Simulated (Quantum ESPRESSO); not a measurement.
System: Ga (space group I4/mmm).

Method: plane-wave DFT, no spin polarisation; energies at scaled volumes of the given cell, shape and fractions fixed, counted from the fit's minimum, third-order Birch-Murnaghan fit (Quantum ESPRESSO 7.5). All runs: no spin polarisation.

occupations Fermi–Dirac; smearing width 0.05 eV.

Settings that differ: LDA: density cutoff 6100 eV, wave cutoff 762 eV, k mesh 13×13×13, potentials GBRV-1.5-LDA; PBEsol: density cutoff 6100 eV, wave cutoff 762 eV, k mesh 13×13×13, potentials GBRV-1.5-PBEsol; r2SCAN: density cutoff 4790 eV, wave cutoff 1200 eV, k mesh 8×8×8, potentials SG15-PBE-1.2.

Describe the result: the pressure against volume, with one curve for each functional. The cases: LDA; PBEsol; r2SCAN.

The fitted equilibrium volumes, smallest first, are LDA 17.078, PBEsol 17.667, r2SCAN 17.810 Å³/atom. The fitted bulk moduli, smallest first, are r2SCAN 60.1, PBEsol 62.2, LDA 67.9 GPa. For LDA, the pressure falls from 1.63 GPa at volume 16.66 Å³/atom to −5.07 GPa at 18.78 Å³/atom, and changes sign near 17.04 Å³/atom. For PBEsol, the pressure falls from 4.22 GPa at volume 16.66 Å³/atom to −3.26 GPa at 18.78 Å³/atom, and changes sign near 17.63 Å³/atom.

LDA:
```csv
volume (Å³/atom),pressure (GPa)
16.66,1.63
17.01,0.12
17.36,-1.23
17.72,-2.39
18.07,-3.42
18.43,-4.29
18.78,-5.07
```

PBEsol:
```csv
volume (Å³/atom),pressure (GPa)
16.66,4.22
17.01,2.46
17.36,0.99
17.72,-0.33
18.07,-1.49
18.43,-2.43
18.78,-3.26
```

r2SCAN:
```csv
volume (Å³/atom),pressure (GPa)
16.66,4.54
17.01,2.98
17.36,1.57
17.72,0.28
18.07,-0.88
18.43,-1.95
18.78,-2.91
```

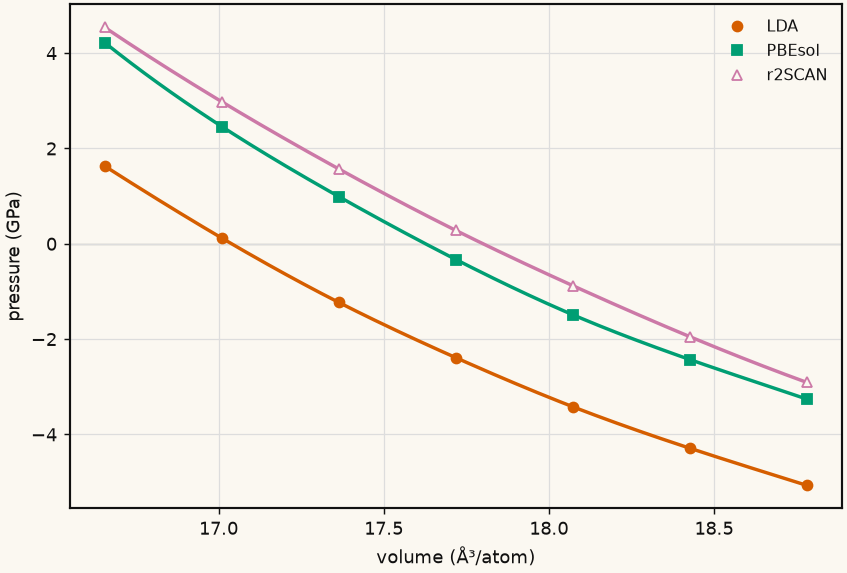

Keep in mind: coarse k mesh (r2SCAN); potentials made for another functional (r2SCAN); shape and atomic fractions are frozen while scaling, which makes layered, chain and framework solids too stiff.

Wall-clock times: LDA single point (7 runs), 22 to 23 s each; PBEsol single point (6 runs), 22 to 24 s each; LDA equation of state, 2.6 min; PBEsol equation of state, 2.7 min; r2SCAN single point (7 runs), 3.1 to 3.5 min each; r2SCAN equation of state, 23 min. They ran on 2 MPI ranks of Arm Neoverse V2. Launch command: `OMP_NUM_THREADS=1 mpirun -n 2 pw.x -nk 2 -in pw.in > pw.out`. Each time covers all that its run computed. The hosts were shared, so the times are rough.
